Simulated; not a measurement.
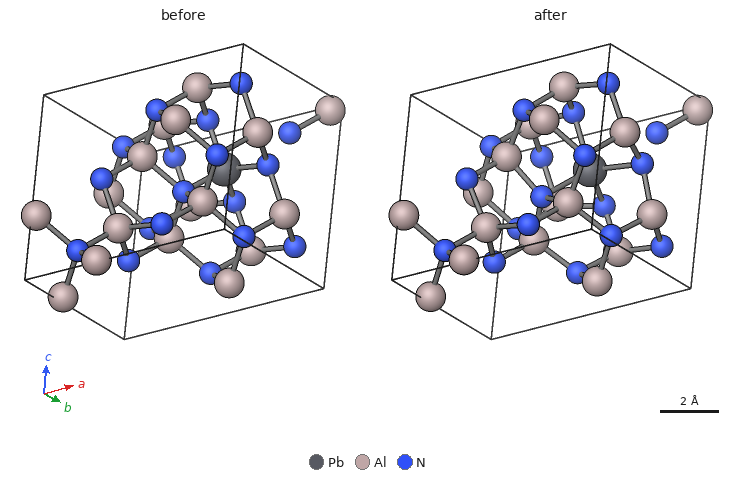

The structure of a defect cell of composition Al$_{17}$PbN$_{18}$ before (left) and after (right) a relaxation, at one scale.

The picture is a ball-and-stick view of the cell of the calculation (origin shifted), seen from a free direction.

All numbers below come from DFT PBEsol, scalar-relativistic, plane waves, PAW. Set-up: plane-wave cutoff 420 eV; k-point mesh 2 × 2 × 2; occupations gaussian; smearing width 0.02 eV; mesh shifted by (0.5, 0.5, 0.5); collinear spin; atoms relaxed in a fixed cell; force threshold 0.03 eV/Å; at most 40 steps.

Summarise the run.

Answer. After 5 geometry steps the energy has fallen by 4.351 eV per cell of the calculation. The largest force component goes from 7.3 to 0.018 eV/Å. The largest move is that of an N atom, 0.42 Å along [−1 −1 −1]. Largest moves by element: N 0.42 Å, Al 0.10 Å, Pb 0.06 Å. The cell stays as it was. Among the contacts that change: N–Pb 1.904 → 2.267 Å, N–Pb 1.892 → 2.199 Å, Al–N 1.892 → 1.834 Å, Al–N 1.904 → 1.855 Å. Among the angles between lasting bonds that change: N–Al–N 108.1° → 97.8°, Pb–N–Al 108.1° → 98.1°, Pb–N–Al 110.8° → 101.4°.

Limits of the set-up: the periodic images lie only 7.3 Å apart, so the values are limited by the cell's size.

Run time: the PBEsol relaxation behind this (36 atoms in its input) took 42 s (wall time) on 8 threads of Arm Neoverse V1, with a peak memory of 1.1 GiB. Launch command: `dft run input.yaml --threads 8 --pin off --max-ram 16384MiB --backend cpu --events-out ev --progress --plain --runs-dir out`. The host was shared with other jobs. The program was a development build.
